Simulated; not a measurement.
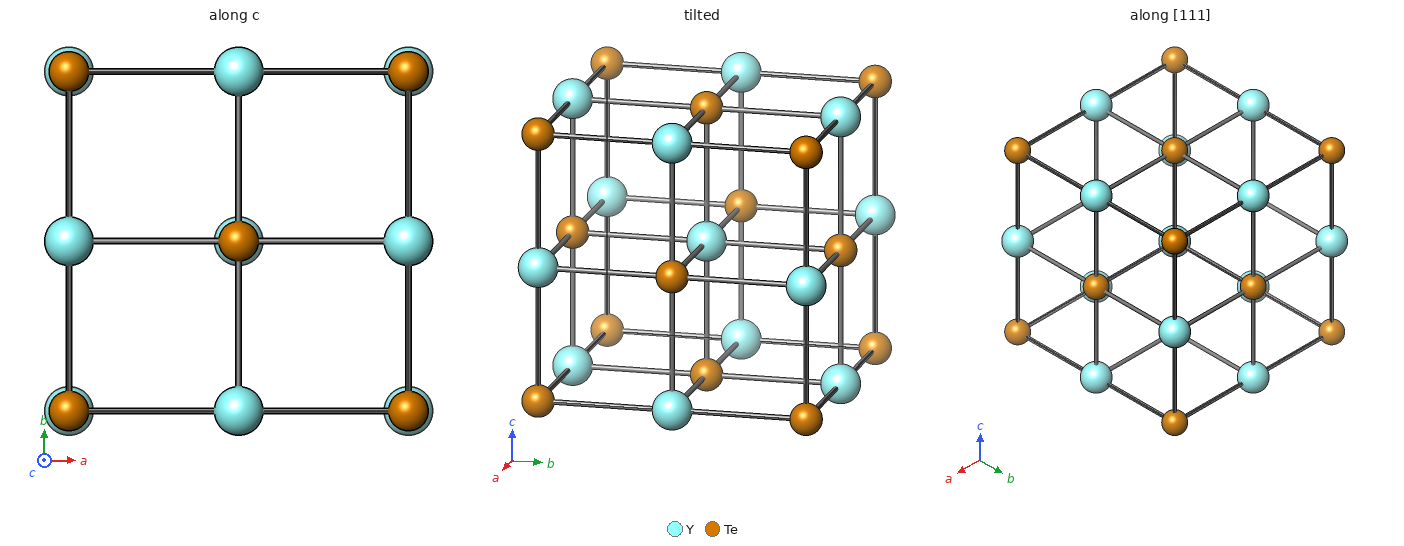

Drawn in the ball-and-stick manner and seen along the c axis, slightly off an axis and along [111]. Lines trace the edges of the conventional unit cell.

Sticks mark Te–Y up to 3.96 Å (cut-off distances).

Determine the stoichiometry.

Answer. YTe. The cell holds 4 Y, 4 Te, counting shared atoms by their share.

Which space group does it belong to?

Answer. Fm-3m (No. 225), with Y on 4b and Te on 4a.

Which textbook structure type do you recognise?

Answer. Rock salt (NaCl type).

To which atoms is each Y bonded?

Answer. Each Y has six Te in an octahedral arrangement.

In how many dimensions do the bonds extend?

Answer. The bonds build a three-dimensional framework.

It goes back to a structure based on an entry of the Crystallography Open Database. The cell was then strained or its atoms displaced on purpose. It was the input of a calculation with the program.

The PBE single point behind this (2 atoms in its input) took 4.7 s of wall time on one thread of Arm Neoverse V2. The host was shared, so the time is rough. The program was a development build.
